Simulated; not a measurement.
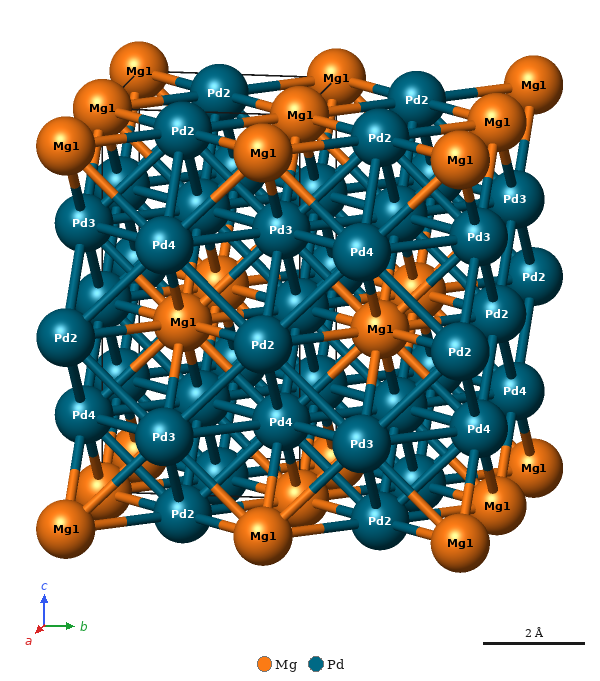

This is a symmetric starting cell of MgPd₃. A ball-and-stick model of the conventional cell (2 times the calculation's cell), repeated 2 × 2 × 1 with one cell outlined, seen slightly off an axis. Lengths and directions refer to the drawn axes.

Method: DFT PBEsol, scalar-relativistic, plane waves, PAW. Settings: plane-wave cutoff 420 eV; k-point mesh 14 × 14 × 14; occupations gaussian; smearing width 0.1 eV; no spin polarisation.

Change: The cell is strained by +1.7 % along c and +0.2 % across it (volume +2.1 %), the atoms keeping their fractional coordinates. No relaxation follows. The starting cell wasn't computed here and needn't be at equilibrium, so the pressure needn't be due to the change alone.

Input
```yaml
crystal:
  lattice:
    - [-1.9920532212, 1.9920532212, 3.9338165425]
    - [1.9920532212, -1.9920532212, 3.9338165425]
    - [1.9920532212, 1.9920532212, -3.9338165425]
  atoms:
    - { symbol: Mg, position: [0.0, 0.0, 0.0] }
    - { symbol: Pd, position: [0.5, 0.5, 0.0] }
    - { symbol: Pd, position: [0.75, 0.25, 0.5] }
    - { symbol: Pd, position: [0.25, 0.75, 0.5] }
basis:
  ecutwfc: 420
kpoints:
  mp_grid: { grid: [14, 14, 14] }
hamiltonian:
  xc: pbesol
scf:
  occupations: { method: gaussian, width: 0.1 }
output:
  forces: true
  stress: true
  eigenvalues: true
```

What does the calculation give for the changed structure?

Answer. Near-neighbour distances before and after: Pd–Pd 2.774 → 2.799 Å, Mg–Pd 2.774 → 2.799 Å, Pd–Pd 2.812 → 2.817 Å, Mg–Pd 2.812 → 2.817 Å. The space group stays I4/mmm (No. 139). The pressure is −5.8 GPa (not all of it need come from the change, since the unchanged cell can be under pressure at this level too). The principal stresses (compression positive) are −6.1 GPa along c and −5.6 GPa across it. All forces vanish by symmetry.

The changed structure in the same view:

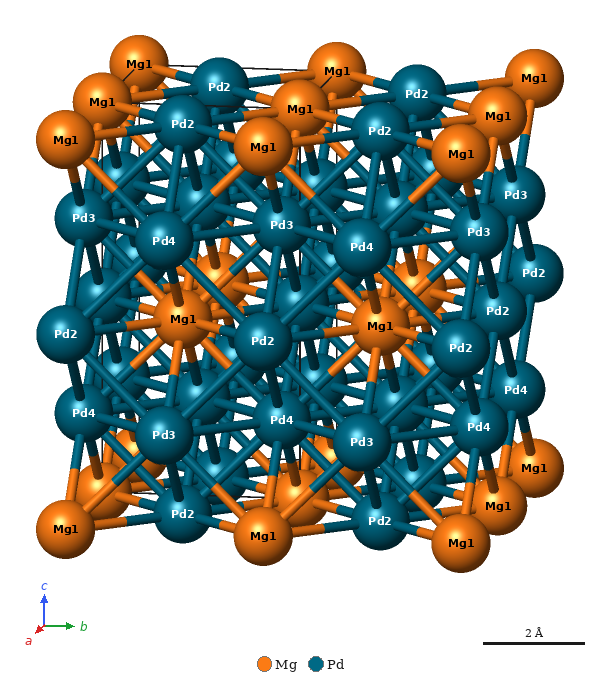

The PBEsol single point behind this (4 atoms in its input) took 26 s on one thread (processor not recorded). The program was a development build.
